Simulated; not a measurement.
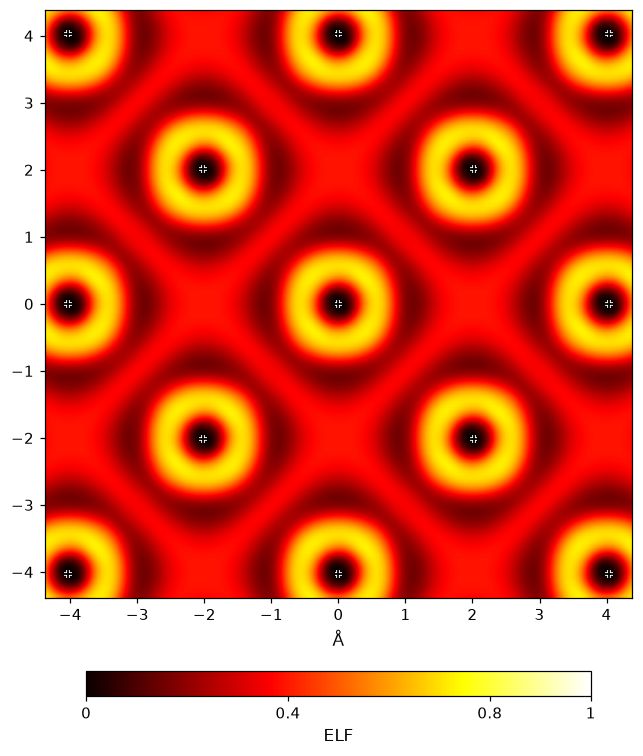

The electron localisation function on a plane through atoms (crosses mark nuclei in the plane).

Theory: Kohn-Sham DFT of a periodic cell, PBEsol, built-in PAW.

Candidates:
A. FeSb, a = 4.06 Å, b = 4.06 Å, c = 5.13 Å, α = 90.00°, β = 90.00°, γ = 120.00°. Space group P6₃/mmc; computed pressure about −9 GPa in this cell; spin-polarised.
B. W, a = 4.03 Å, b = 4.03 Å, c = 4.03 Å, α = 90.00°, β = 90.00°, γ = 90.00°. Space group Fm-3m; computed pressure about −7 GPa in this cell.
C. Te$_{4}$Pt$_{3}$, a = 3.99 Å, b = 3.99 Å, c = 12.02 Å, α = 80.45°, β = 80.45°, γ = 60.00°. Space group P1; changed on purpose from its base cell (atoms moved at random by about 0.05 A); not relaxed (largest force 0.8 eV/Å).

Q: Which candidate gave the map?

A: Candidate B: W on the (010) plane of the conventional cell, which holds W. W–W (2.85 Å): the ELF is about 0.35 at the midpoint.

Wall-clock times: PBEsol band structure (4 atoms), 14 s on 2 threads; PBEsol single point (2 runs), 1.5 to 45 s each on 1 to 4 threads. They ran on Intel Xeon 6975P-C (Granite Rapids) or Intel Xeon at 2.3 GHz. Each time covers all that its run computed. The hosts were shared, and the program was a development build.
